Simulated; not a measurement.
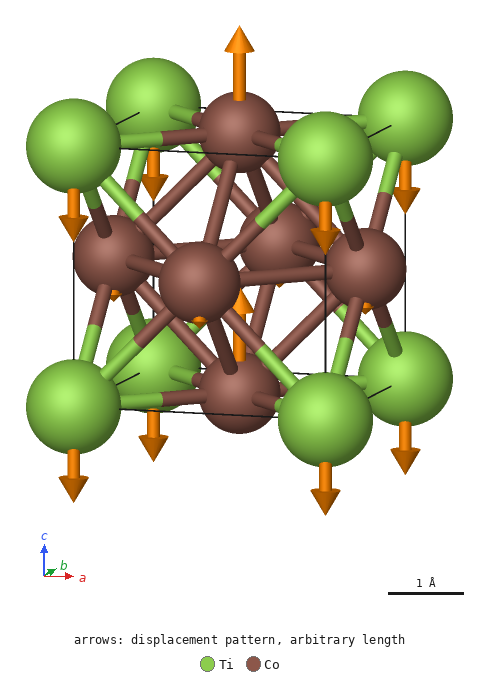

The lowest optical mode of crystalline TiCo$_{3}$, space group Pm-3m (No. 221), at the zone centre. The orange arrows are the displacements of the atoms (eigenvector over the root of the mass), of arbitrary overall length and sign. A ball-and-stick model of the cell of the calculation, seen slightly off an axis.

These are results of an electronic-structure code, DFT PBEsol, scalar-relativistic, plane waves, PAW, not measurements.

The input:
```yaml
crystal:
  lattice:
    - [3.5287348653, 0.0, 0.0]
    - [0.0, 3.5287348653, 0.0]
    - [0.0, 0.0, 3.5287348653]
  atoms:
    - { symbol: Ti, position: [0.0, 0.0, 0.0] }
    - { symbol: Co, position: [0.0, 0.5, 0.5], spin: 0.26 }
    - { symbol: Co, position: [0.5, 0.0, 0.5], spin: 0.26 }
    - { symbol: Co, position: [0.5, 0.5, 0.0], spin: 0.26 }
basis:
  ecutwfc: 420
kpoints:
  mp_grid: { grid: [12, 12, 12] }
hamiltonian:
  xc: pbesol
scf:
  occupations: { method: gaussian, width: 0.2 }
output:
  eigenvalues: true
  populations: true
magnetization:
  spin_polarized: true
phonons:
  method: dfpt
  eigenvectors: true
```

Launched with:
```bash
dft run input.yaml --threads 2 --pin off --max-ram 6144MiB --backend cpu --events-out ev --progress --plain --runs-dir out
```

The frequencies depend somewhat on the k-mesh and the smearing.

Is this crystal at a minimum with respect to the drawn distortion?

Answer. Yes: this softest mode has a real frequency, and so have all others here. That speaks for this wave vector alone: the rest of the zone isn't judged here. This is the T₁u mode (triply degenerate; one member of the set is drawn) at 205 cm⁻¹, the lowest optical level, infrared-active by symmetry. All motion is along c; the kinetic energy is shared as Co 68 %, Ti 32 %. In this calculation the crystal has no gap, so free carriers would screen its infrared response.

Time and hardware: a run of the PBEsol phonon calculation behind this took 2.4 min (wall time) on 2 threads of Intel Xeon 6975P-C (Granite Rapids), with a peak memory of 3.3 GiB. The host was shared, and the program was a development build.
